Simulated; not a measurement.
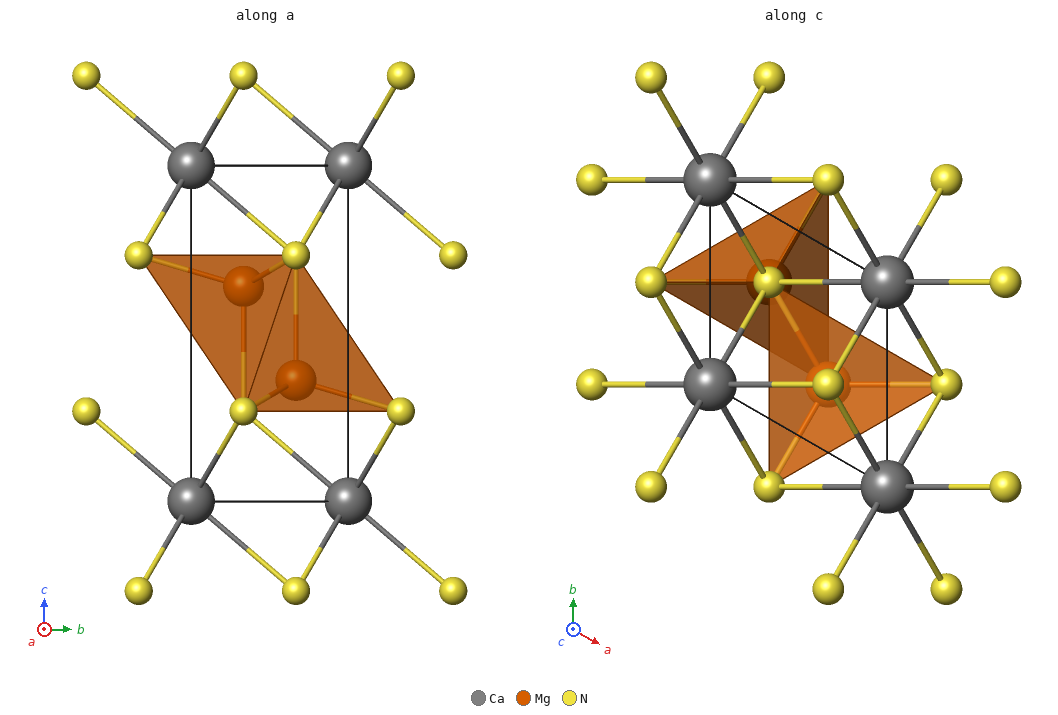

The image is a polyhedral drawing of a crystal, viewed along the a axis and along the c axis. The edges of the conventional unit cell are marked. A few atoms beyond the faces are included.

CaMg$_{2}$N$_{2}$, space group P-3m1 (No. 164), a = 3.36 Å, b = 3.36 Å, c = 6.21 Å, α = 90.00°, β = 90.00°, γ = 120.00°.

Calculation details: DFT PBEsol, scalar-relativistic, plane waves, PAW; plane-wave cutoff 420 eV, a 9×9×6 sampling of the Brillouin zone, Gaussian smearing of 0.05 eV, no spin polarisation.

### What is the band gap, if any?

A semiconductor at this level, with a gap of 2.23 eV on the k-mesh (the true edges may lie between mesh points, so the gap can be somewhat smaller).

### What is the computed pressure?

The computed pressure is 10.4 GPa (compressed: it would expand). The stress isn't hydrostatic: its largest component is 15.4 GPa in size.

The initial geometry was a structure listed in the Materials Project. The cell was then strained or its atoms displaced on purpose. It went into a calculation with the program.

At this level of theory the cell isn't at rest (compressed, at 10 GPa), so its distances can differ from those at equilibrium, the more so the softer the solid.

Time and hardware: the PBEsol single point behind this (5 atoms in its input) needed 1.6 s (wall time) on one thread (processor not recorded). The program was a development build.
